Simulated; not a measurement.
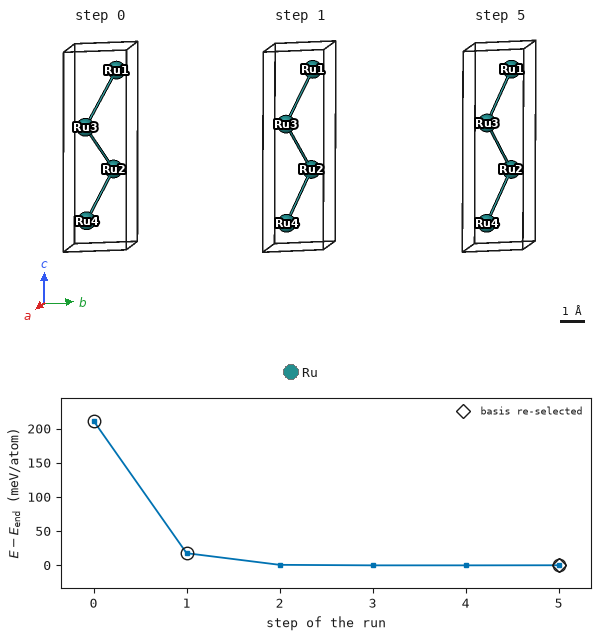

Frames of a relaxation of a crystal of Ru (set up in P1), marked on the history of the run. A ball-and-stick model of the cell of the calculation, reduced to other axes, seen slightly off an axis. Lengths and directions refer to the drawn axes.

Case: all atoms moved at random, sigma 0.15 Å for each component, cell strained at random, sigma 0.03; relaxed back.

Level of theory: DFT PBEsol, scalar-relativistic, plane waves, PAW. Set-up: plane-wave cutoff 420 eV; k-point mesh 12 × 12 × 4; occupations gaussian; smearing width 0.15 eV; no spin polarisation; cell and atoms relaxed; force threshold 0.01 eV/Å; at most 80 steps.

Question: Describe the path.

Answer: The energy falls by 211 meV per atom in 4 accepted moves (5 points after the start). The largest force component goes from 3 to 0.00014 eV/Å. The pressure goes from −2.98 to 0.01 GPa. At 1 point the geometry stayed and the basis and grid were re-selected for the new cell (energy shift of 0.1 meV per atom at most each time). The largest move relative to the cell is that of Ru3, 0.20 Å along [−1 2 1]. The volume changes by −2.9 %, with a 2.638 → 2.690 Å (+1.9 %), b 2.762 → 2.690 Å (−2.6 %), c 8.467 → 8.502 Å (+0.4 %), α 90.2° → 90.0°, β 90.3° → 90.0°, γ 117.2° → 120.0°. Some distances before and after: Ru1–Ru3 2.883 → 2.632 Å, Ru2–Ru3 2.418 → 2.632 Å, Ru1–Ru4 2.824 → 2.632 Å, Ru1–Ru4 (another image) 2.761 → 2.632 Å. The space group (tolerance 0.01 Å) goes from P1 (No. 1) to P6_3/mmc (No. 194). Cost: 2.5 min on 2 threads of Arm Neoverse V2, on a shared host, peak memory 0.68 GiB. Energy changes below include the shifts from bases selected anew. From step 0 to 1: Ru3 moves most (0.14 Å), volume −3.8 %, energy −194 meV per atom. From step 1 to 5: Ru atoms move most (0.07 Å), volume +0.9 %, energy −17.7 meV per atom.

```
step  E − E(0), meV/atom  largest force component, eV/Å  pressure, GPa  volume, Å³/atom                      note
   0                0.00                         2.9772          -2.98           13.720                          
   1             -193.78                         0.6096           3.65           13.197                          
   2             -210.81                         0.0561          -1.55           13.378                          
   3             -211.57                         0.0026          -0.06           13.319                          
   4             -211.57                         0.0001           0.00           13.317                          
   5             -211.43                         0.0001           0.01           13.317  same geometry, new basis
```
